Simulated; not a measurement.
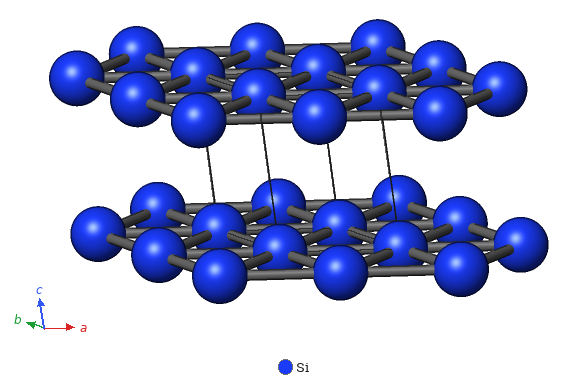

We look at a ball-and-stick model of the crystal from a general direction. The parallelepiped is the conventional unit cell. Periodic images bonded to atoms of the box are shown as well.

Describe the crystal.

- The element is silicon.
- It is primitive triclinic, space group P-1 (No. 2).
- The cell holds one atom.
- The bond counts per atom are Si 6.

Provenance: a structure listed in the Materials Project. The cell was then strained or its atoms displaced on purpose. A calculation with the program used it as input.

At this level of theory the cell isn't at rest (compressed, at 22 GPa), so its distances can differ from those at equilibrium, the more so the softer the solid.

Timing: the LDA single point behind this took 7.8 s of wall time on one thread of Arm Neoverse V2, with a peak memory of 0.38 GiB. The host was shared, and the program was a development build.
